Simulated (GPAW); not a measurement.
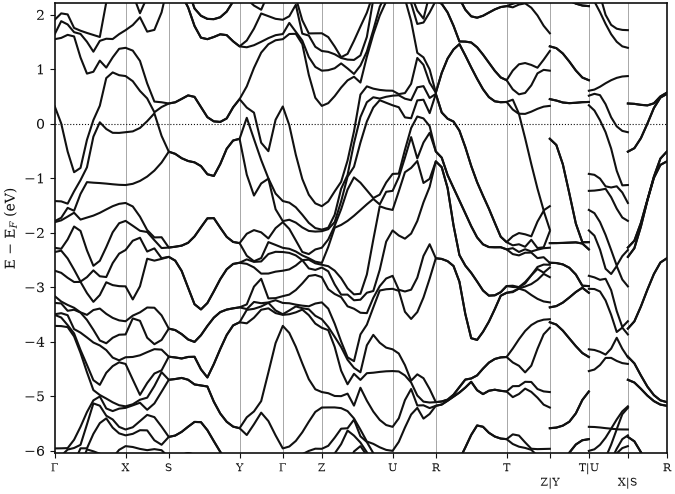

Band structure. Energies are counted from the Fermi level.

> Which Bravais lattice do the labels of the path belong to?

A primitive orthorhombic lattice: the path Γ–X–S–Y–Γ–Z–U–R–T–Z|Y–T|U–X|S–R runs through the special points of its Brillouin zone.

System: MoPt, space group Pmma (No. 51), 4 atoms in the cell; a = 4.48 Å, b = 2.73 Å, c = 4.96 Å, α = 90.00°, β = 90.00°, γ = 90.00°.

GPAW 26.7.0; LDA, the program's PAW data sets (release 1.2.1) made for this functional, no spin polarisation, no spin-orbit coupling, 4×6×4 k mesh, 600 eV cutoff, Fermi-Dirac smearing of 0.05 eV.

> Is there a gap at the Fermi level?

A metal: bands cross the Fermi level along this path.

> Which levels at Y lie nearest to the Fermi level?

At Y the nearest levels lie 0.28 eV below and 0.45 eV above the Fermi level.

The k mesh is coarse (spacing up to 0.38 Å⁻¹), so the values aren't converged. Spin-orbit coupling is left out, which matters for Pt. The cell is at −12 GPa in this functional. The cell comes from a database of computed structures, and whether it is the stable form of this composition wasn't checked. Bands are joined in order of energy, so crossings between the computed points show as kinks or gaps. In reduced coordinates of the cell that was run, X is (0, −0.5, 0), S is (−0.5, −0.5, 0), Y is (−0.5, 0, 0), Z is (0, 0, −0.5), U is (0, −0.5, −0.5), R is (−0.5, −0.5, −0.5) and T is (−0.5, 0, −0.5).

The LDA band structure behind this (4 atoms in its input) needed 3.5 min of wall time on one thread of Arm Neoverse V2. The host was shared with other jobs.
